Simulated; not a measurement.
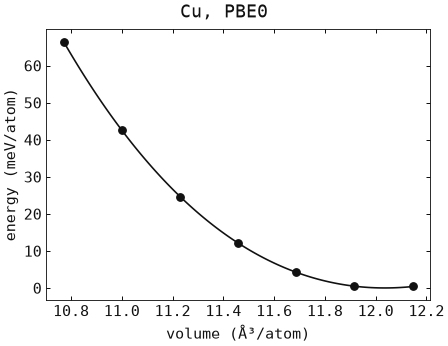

The plot gives the computed energy against volume for Cu, space group I4/mmm (No. 139).

The given structure:
```
Cu
1.0
    -1.44279    1.44279    1.37608
     1.44279   -1.44279    1.37608
     1.44279    1.44279   -1.37608
Cu
1
Cartesian
  0.0000 0.0000 0.0000
```

How it was computed, with an electronic-structure code: plane-wave DFT, no spin polarisation; energies at scaled volumes of the given cell, shape and fractions fixed, counted from the fit's minimum, third-order Birch-Murnaghan fit. Level: PBE0.

```csv
setting,value
k mesh,6×6×6
occupations,Fermi–Dirac
smearing width,0.05 eV
potentials,built-in PAW
wave cutoff,420 eV
density cutoff,1680 eV
```

From this curve and the settings, what does the calculation give for the pressure at the same points?

The pressure falls from 18.88 GPa at volume 10.77 Å³/atom to −1.16 GPa at 12.15 Å³/atom, and changes sign near 12.04 Å³/atom.

```json
{"volume (Å³/atom)": "10.77", "pressure (GPa)": "18.88"}
{"volume (Å³/atom)": "11.00", "pressure (GPa)": "14.49"}
{"volume (Å³/atom)": "11.23", "pressure (GPa)": "10.58"}
{"volume (Å³/atom)": "11.46", "pressure (GPa)": "7.10"}
{"volume (Å³/atom)": "11.69", "pressure (GPa)": "4.01"}
{"volume (Å³/atom)": "11.92", "pressure (GPa)": "1.27"}
{"volume (Å³/atom)": "12.15", "pressure (GPa)": "-1.16"}
```

Caveats: coarse k mesh; the atomic fractions, and in a volume scan the shape, are frozen while scaling, which makes layered, chain and framework solids too stiff.

Cost: the PBE0 equation of state behind this took 2.3 min of wall time on 2 threads of Intel Xeon at 2.5 GHz (Skylake/Cascade Lake). The host was shared, so the time is rough. The program was a development build.
